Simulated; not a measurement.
# Calculations on Cd$_{2}$TeSe

## 1. A change

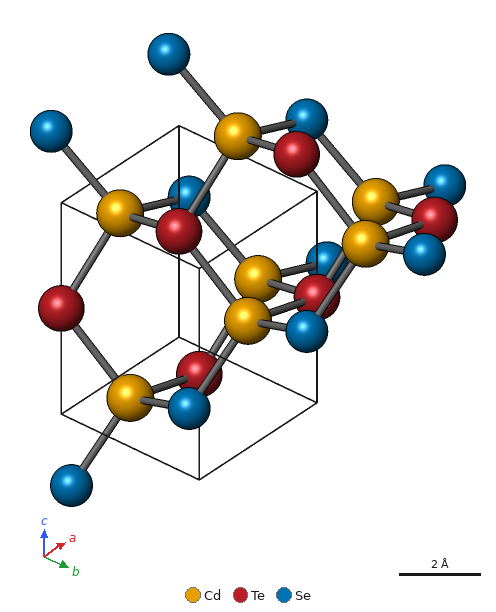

The starting point is a symmetric starting cell of Cd$_{2}$TeSe. The picture is a ball-and-stick view of the cell of the calculation, repeated 2 × 1 × 1 with one cell outlined, seen from a free direction.

All numbers below come from an electronic-structure code, DFT PBEsol, scalar-relativistic, plane waves, PAW. Settings: plane-wave cutoff 420 eV; k-point mesh 8 × 8 × 6; occupations gaussian; smearing width 0.05 eV; no spin polarisation.

Now this is done to it. The cell is strained by +2.9 % along c and −3.1 % across it (volume −3.3 %) and the Cd atoms are displaced by 0.22 Å relative to the cell. No relaxation follows. The starting cell wasn't computed here and needn't be at equilibrium, so pressure and forces aren't due to the change alone.

Q: What does the calculation give for the changed structure?

A: Among the bonded contacts that change: Cd–Se 2.687 → 2.536 Å, Cd–Te 2.816 → 2.934 Å. The space group stays P-4m2 (No. 115). The pressure is 0.7 GPa (not all of it need come from the change, since the unchanged cell can be under pressure at this level too). The principal stresses (compression positive) are −1.4 GPa along c and 1.8 GPa across it. The largest forces, 1.6 eV/Å, act on 2 Cd atoms of the calculation's cell. The forces point straight back along the displacements (cosine −1.00).

The changed structure in the same view:

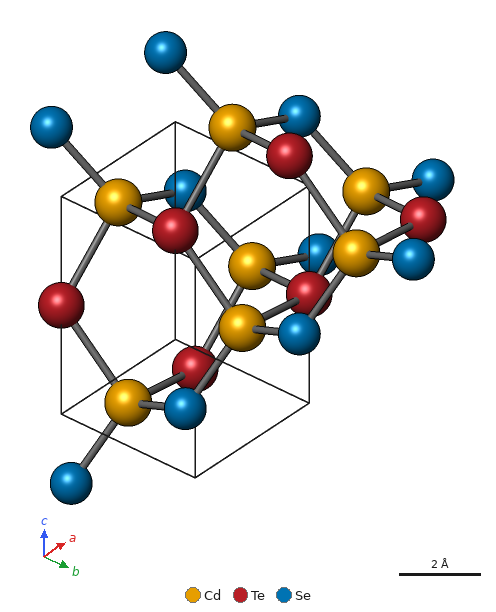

## 2. Distortion

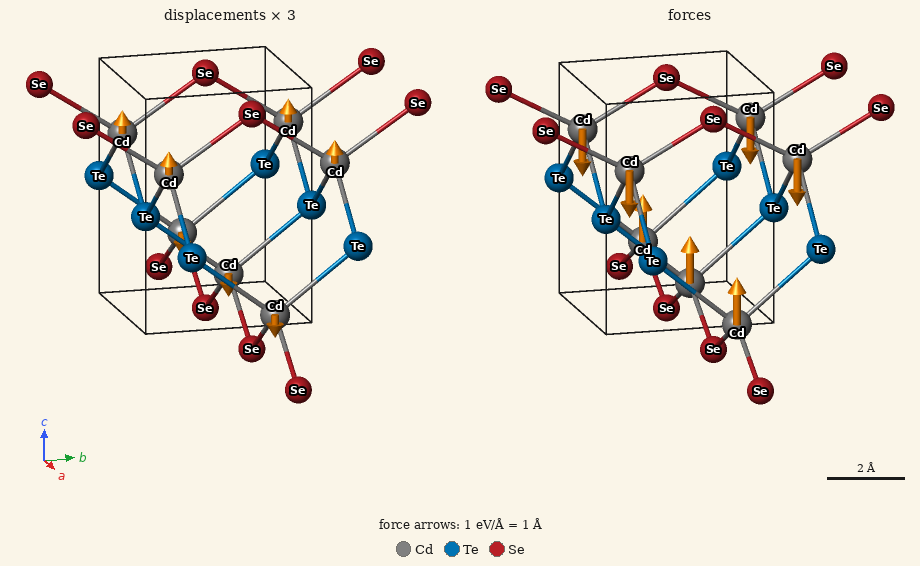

Left: a symmetric starting cell of Cd2TeSe, with orange arrows for the displacements applied to it (without the part that the change of the cell carries along). Right: the displaced structure with the computed forces. Besides, the cell is strained by −1.9 % along c and +1.1 % across it (volume +0.2 %). The picture is a ball-and-stick view of the cell of the calculation, repeated 2 × 1 × 1 with one cell outlined, seen slightly off an axis.

The calculation used DFT PBEsol, scalar-relativistic, plane waves, PAW. (plane-wave cutoff 420 eV; k-point mesh 8 × 8 × 6; occupations gaussian; smearing width 0.05 eV; no spin polarisation)

Question: How do the forces relate to the distortion?

Answer: The Cd atoms are displaced by 0.21 Å relative to the cell. No relaxation follows. The starting cell wasn't computed here and needn't be at equilibrium, so pressure and forces aren't due to the change alone. The pressure is −1.1 GPa (not all of it need come from the change, since the unchanged cell can be under pressure at this level too). The principal stresses (compression positive) are −1.8 GPa along c and −0.7 GPa across it. The largest forces, 1.3 eV/Å, act on 2 Cd atoms of the calculation's cell. The forces point straight back along the displacements (cosine −1.00). Some distances before and after: Cd–Te 2.816 → 2.943 Å, Cd–Se 2.687 → 2.587 Å. The space group stays P-4m2 (No. 115).

## 3. Distortion

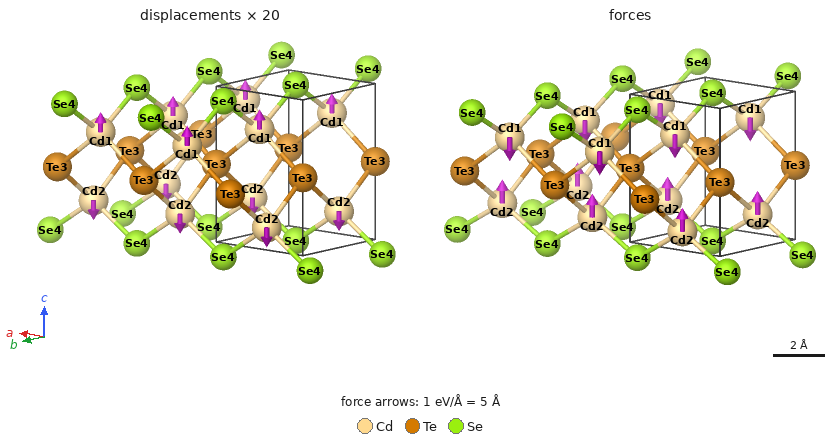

Left: a symmetric starting cell of Cd$_{2}$TeSe, with purple arrows for the displacements applied to it (without the part that the change of the cell carries along). Right: the displaced structure with the computed forces. Besides, the cell is strained by −5.0 % along c and +4.0 % across it (volume +2.7 %). A ball-and-stick model of the cell of the calculation, repeated 2 × 2 × 1 with one cell outlined, seen from a free direction.

These are results of an electronic-structure code, DFT r2SCAN, scalar-relativistic, plane waves, PAW, not measurements. Set-up: plane-wave cutoff 500 eV; k-point mesh 8 × 8 × 6; occupations gaussian; smearing width 0.05 eV; no spin polarisation.

**Where do the forces point?**

The Cd atoms are displaced by 0.04 Å relative to the cell: Cd2 0.04 Å along −c. No relaxation follows. The starting cell wasn't computed here and needn't be at equilibrium, so pressure and forces aren't due to the change alone. The pressure is −1.4 GPa (not all of it need come from the change, since the unchanged cell can be under pressure at this level too). The principal stresses (compression positive) are −0.6 GPa along c and −1.9 GPa across it. The largest forces, 0.19 eV/Å, act on Cd1 and Cd2; on Cd2 it points along +c. The forces point straight back along the displacements (cosine −1.00). Among the bonded contacts that change: Cd–Te 2.816 → 2.862 Å, Cd–Se 2.687 → 2.704 Å. The space group stays P-4m2 (No. 115).

Wall-clock times with 4 atoms in the input: PBEsol single point (2 runs), 40 to 51 s each; r2SCAN single point, 96 s. They ran on one thread (processor not recorded). Launch command: `dft run input.yaml --threads 1 --pin off --max-ram 1331MiB --backend cpu --events-out ev --progress --plain --runs-dir out`. This isn't a like-for-like benchmark. The program was a development build.
